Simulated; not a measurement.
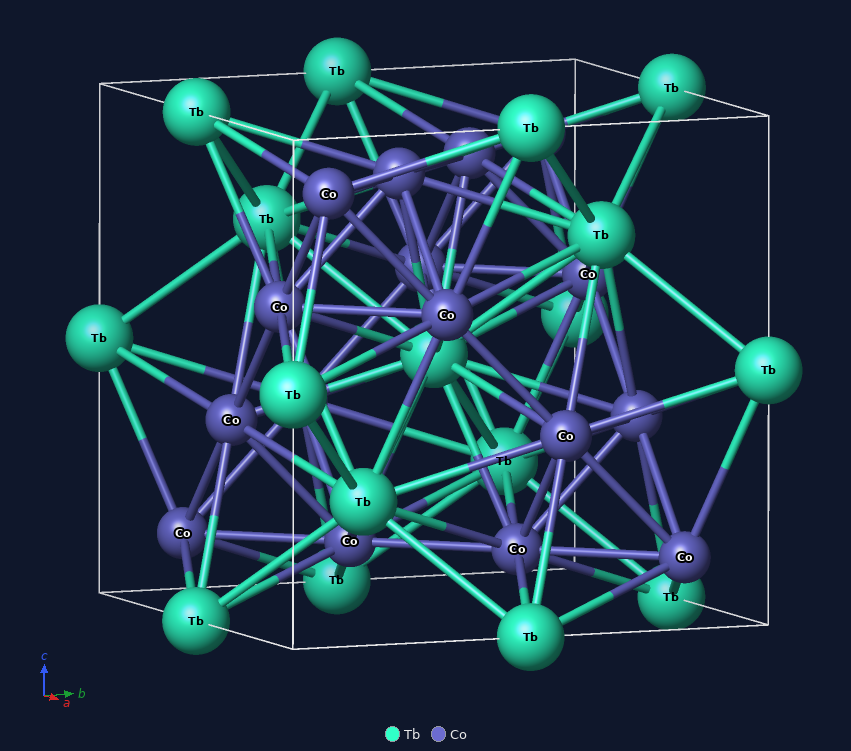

View slightly off an axis, drawn as a ball-and-stick model. Atoms at the boundary of the drawn cell (a repeat of the simulation cell) (the box) are drawn once for each face, edge or corner they touch.

Connected in the drawing: Co–Co up to 2.82 Å, Co–Tb up to 3.30 Å, Tb–Tb up to 3.38 Å (cut-off distances).

The composition is TbCo2.

Q: What lies around Tb?

A: Each Tb has twelve Co and four Tb.

Q: Describe the bonded network.

A: The bonds build a three-dimensional framework.

Q: Name the symmetric structure of which this is a distorted version.

A: Strictly the space group is R-3m (No. 166, within 0.01 Å). It is a distorted form of a face-centred cubic structure, space group Fd-3m (No. 227) within 0.25 Å: cubic Laves phase (C15, MgCu₂ type).

The model is a structure as deposited in the Crystallography Open Database, scaled to 96.3 % of the listed volume; its atoms and cell weren't optimised. It went into a calculation with the program.

Time and hardware: the run behind this (6 atoms in its input) took 3.9 min on one thread (processor not recorded). The program was a development build.
